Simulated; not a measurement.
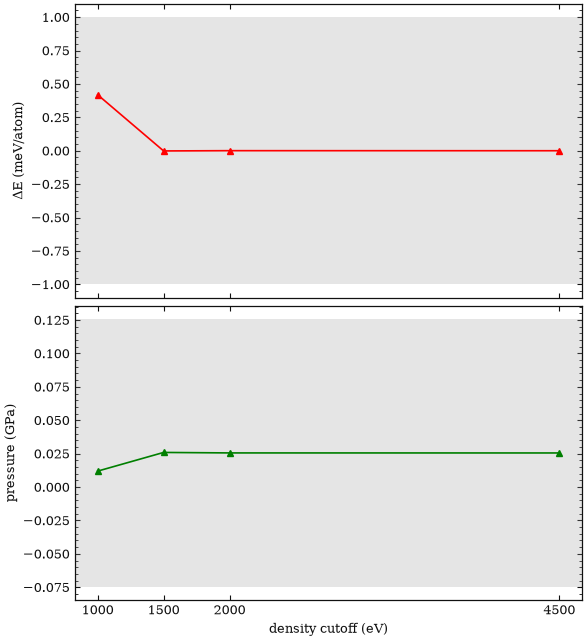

Scan of the density cutoff.
System: ScAl₂ (Fd-3m, 6 atoms in the cell).
Method: DFT r2SCAN, scalar-relativistic, plane waves, PAW; cutoff 500 eV, 8×8×8 k-mesh, Gaussian smearing of 0.1 eV.
ΔE is the free energy less its value at the largest setting, 4500 eV.
Dashed lines or grey bands mark the tolerance: 1 meV/atom and 0.1 GPa.

**From which setting is the free energy converged to 1 meV/atom?**

The free energy is within 1 meV/atom of the largest setting's value at every setting shown, 1000 eV included. The largest deviation is 0.4 meV/atom.

**How does the pressure behave (tolerance 0.1 GPa)?**

The pressure is within 0.1 GPa of the largest setting's value at every setting shown, 1000 eV included. The largest deviation is 0.01 GPa.

Run times: 4 timed runs behind this (r2SCAN single point; inputs of 6 atoms) took 21 to 30 s of wall time each, on one thread of Intel Xeon at 2.5 GHz (Skylake/Cascade Lake). The hosts were shared, so the times are rough. The program was a development build.
